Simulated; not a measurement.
Take the following structure.

```
Sn O
1.0
     4.03299    0.00000    0.00000
     0.00000    4.03299    0.00000
     0.00000    0.00000   10.33431
Sn O
4 8
Direct
  0.00000 0.50000 0.25000
  0.00000 0.00000 0.00000
  0.50000 0.00000 0.75000
  0.50000 0.50000 0.50000
  0.50000 0.50000 0.29787
  0.00000 0.50000 0.45213
  0.00000 0.00000 0.20213
  0.00000 0.50000 0.04787
  0.00000 0.00000 0.79787
  0.50000 0.00000 0.95213
  0.50000 0.50000 0.70213
  0.50000 0.00000 0.54787
```

Q: Before looking at a picture, describe the arrangement of atoms.

A: Formula: SnO₂. Space group I4_1/amd (No. 141), lattice body-centred tetragonal. It adopts the structure known as anatase. Counting shared atoms by their share gives 4 Sn, 8 O, or 12 atoms. The Sn atoms are each bonded to six O at 2.08 to 2.09 Å. The O atoms are each bonded to three Sn at 2.08 to 2.09 Å. The bonds build a three-dimensional framework.

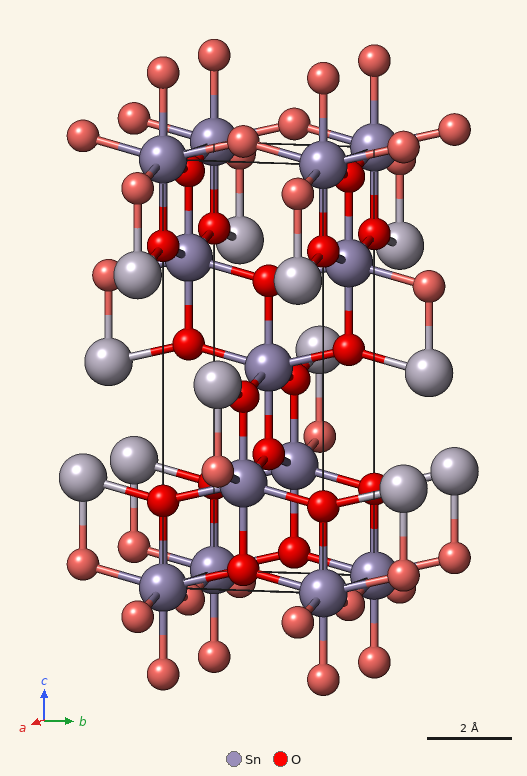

This ball-and-stick model is shown slightly off an axis. Lines trace the edges of the conventional unit cell. Bonds that leave the box are completed with the atoms at their other ends, in fainter colours. Colours: tin purple, oxygen red.

Origin of the cell: a structure listed in the Materials Project. It was relaxed at fixed volume with DFT r2SCAN, scalar-relativistic, plane waves, PAW.

At this level of theory the cell isn't at rest (stretched, at -5 GPa), so its distances can differ from those at equilibrium, the more so the softer the solid.

Run time: the r2SCAN fixed-volume relaxation behind this (6 atoms in its input) took 86 s of wall time on one thread of Intel Xeon 6975P-C (Granite Rapids), with a peak memory of 1 GiB. Launch command: `dft run input.yaml --threads 1 --pin off --max-ram 2560MiB --backend cpu --events-out ev --progress --plain --runs-dir out`. The host was shared with other jobs. The program was a development build.
